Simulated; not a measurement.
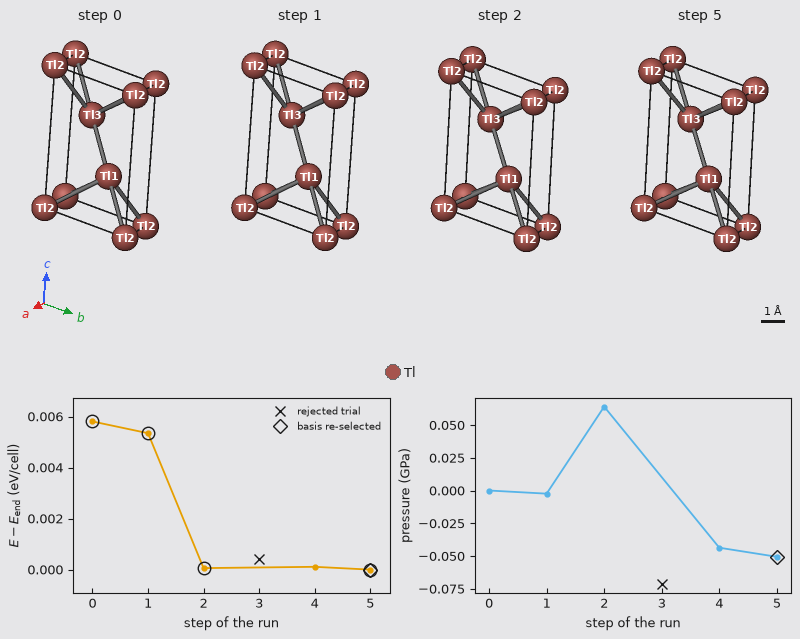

Frames of a relaxation of a crystal of Tl (set up in Im-3m), marked on the history of the run. Style: ball-and-stick. Shown: the cell of the calculation, slightly off an axis.

Case: 0 of 3 Tl sites taken by In, cell and atoms relaxed.

Method: DFT PBE+D3(BJ), scalar-relativistic, plane waves, PAW. Settings: plane-wave cutoff 420 eV; k-point mesh 12 × 12 × 12; occupations gaussian; smearing width 0.1 eV; no spin polarisation; cell and atoms relaxed; force threshold 0.015 eV/Å; at most 60 steps.

**Describe the path.**

The atoms keep their places relative to the cell (all moves are under 0.005 Å). The drawn cell changes as follows: a = b 3.895 → 3.998 Å (+2.7 %), c 6.459 → 6.230 Å (−3.5 %), α 107.5° → 108.7°, β 107.5° → 108.7°; the volume changes by +0.1 %. Some distances before and after: Tl1–Tl2 3.373 → 3.379 Å. The space group (tolerance 0.01 Å) goes from Im-3m (No. 229) to I4/mmm (No. 139). Over 3 accepted moves (5 points after the start) the energy falls by 5.8 meV per cell of the calculation. All forces vanish by symmetry, so only the cell relaxes. The pressure goes from 0.00 to −0.05 GPa. The line search rejected the trial step at point 3 of the run, counted from 0. The SCF was repeated once at an unchanged geometry on a basis and grid sized afresh for the cell, which shifted the energy by 0.1 meV per cell of the calculation at most. Cost: 78 s on 1 thread of Arm Neoverse V2 (shared host), peak memory 0.53 GiB. Energy changes below include the shifts from bases selected anew. From step 0 to 1: energy −0.5 meV per cell of the calculation. From step 1 to 2: volume −0.2 %, energy −5.3 meV per cell of the calculation. From step 2 to 5: volume +0.3 %, energy −0.1 meV per cell of the calculation.
